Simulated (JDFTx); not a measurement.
System: diamond-type Si, space group Fd-3m (No. 227), 2 atoms in the primitive cell. The cell is scaled uniformly. Level of theory: LDA, PseudoDojo-SR-LDA-0.4.1-standard with smoothed tails, no spin polarisation, no spin-orbit coupling, 8×8×8 k mesh, 435 eV cutoff, Fermi-Dirac smearing of 0.05 eV; code JDFTx 1.7.0 (patched build).

At a = 5.444 Å the lowest conduction levels at the points plotted lie 0.63 eV (X), 1.12 eV (K), 1.40 eV (L) and 0.54 eV (the mesh minimum) above the valence top at Γ.

> How does each level move from a = 5.333 Å to a = 5.550 Å?

X rises by 0.22 eV, K rises by 0.15 eV, L falls by 0.43 eV and the mesh minimum rises by 0.18 eV. Straight lines against ln V have slopes of +1.8 eV at X, +1.2 eV at K, −3.6 eV at L and +1.5 eV at the mesh minimum.

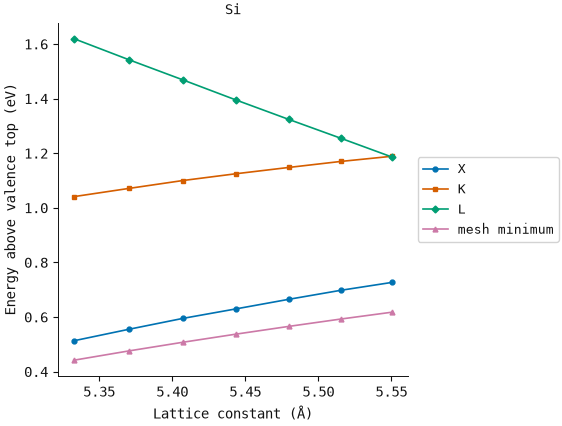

Lowest conduction level at each named k point, counted from the valence-band top at Γ, and the lowest one over the whole k mesh (the mesh minimum, which lies off these points).

| cell | X (eV) | K (eV) | L (eV) | mesh minimum (eV) | pressure (GPa) |
| --- | --- | --- | --- | --- | --- |
| a = 5.333 Å | 0.51 | 1.04 | 1.62 | 0.44 | 3.5 |
| a = 5.370 Å | 0.56 | 1.07 | 1.54 | 0.48 | 1.3 |
| a = 5.407 Å | 0.59 | 1.10 | 1.47 | 0.51 | −0.7 |
| a = 5.444 Å | 0.63 | 1.12 | 1.40 | 0.54 | −2.5 |
| a = 5.480 Å | 0.67 | 1.15 | 1.32 | 0.57 | −4.1 |
| a = 5.515 Å | 0.70 | 1.17 | 1.25 | 0.59 | −5.6 |
| a = 5.550 Å | 0.73 | 1.19 | 1.19 | 0.62 | −6.9 |

LDA, GGA and most meta-GGA functionals understate gaps. Γ is left out: the lowest level there has a kink along the series, as when two levels cross.

Timing: 7 timed runs behind this (LDA equation of state; inputs of 2 atoms) took 5 to 5.5 s of wall time each (median 5.3 s), on one thread of AMD EPYC 9R45 (Zen 5). Launch command: `jdftx -c 1 -i Si.in -o Si.out`. The hosts were shared with other jobs, which can slow a run.
